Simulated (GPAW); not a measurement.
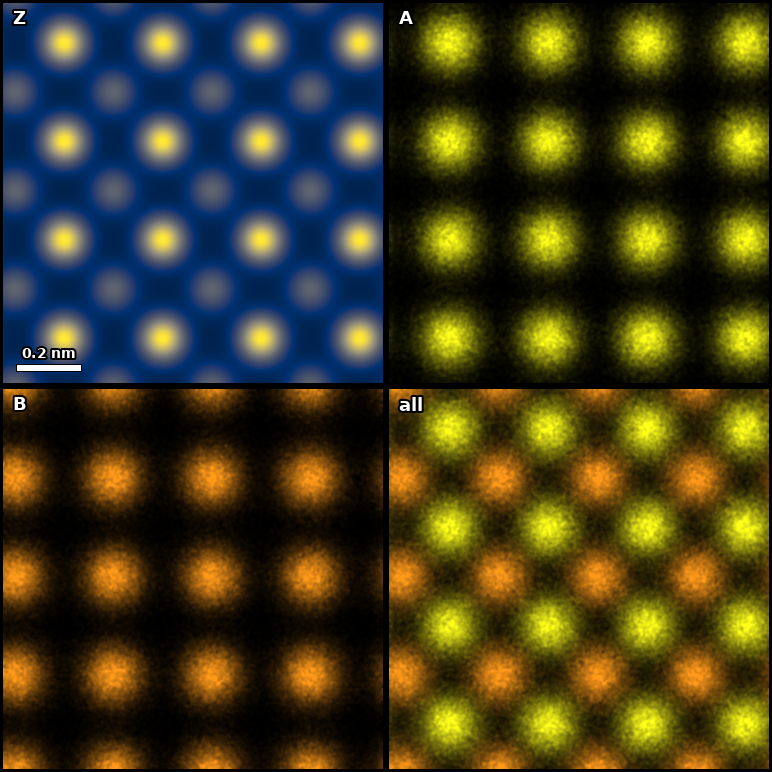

MnPd (Pm-3m, No. 221) along [001]. Panel Z: The image is simulated as a sum over atoms of Z^1.6, blurred by a 1.10 Å probe (no channelling). The probe carries 15 % of its weight in a tail 2.5 times as wide. The other panels are simulated element maps (the number of atoms of one element along the beam, blurred by 1.4 Å, with counting noise; each on its own scale, no channelling); the last overlays them. Structure: a cell listed in the Materials Project, as set up for an electronic-structure calculation.

```cif
data_structure
_symmetry_space_group_name_H-M 'P 1'
_symmetry_Int_Tables_number 1
_cell_length_a 3.1101
_cell_length_b 3.1101
_cell_length_c 3.1101
_cell_angle_alpha 90.000
_cell_angle_beta 90.000
_cell_angle_gamma 90.000
_cell_volume 30.08
loop_
_atom_site_label
_atom_site_type_symbol
_atom_site_fract_x
_atom_site_fract_y
_atom_site_fract_z
_atom_site_occupancy
Pd1 Pd 0.50000 0.50000 0.50000 1
Mn1 Mn 0.00000 0.00000 0.00000 1
```

Question: Which element does each lettered map show?

Answer: A: Pd, B: Mn. The projected cell (3.11 × 3.11 Å, 90°) holds 2 columns: 1 of Pd and 1 of Mn. No column is shared by two of the mapped elements.

Run time: the PBE single point behind this (2 atoms in its input) took 58 s on one thread of Arm Neoverse V1. The host was shared, so the time is rough.
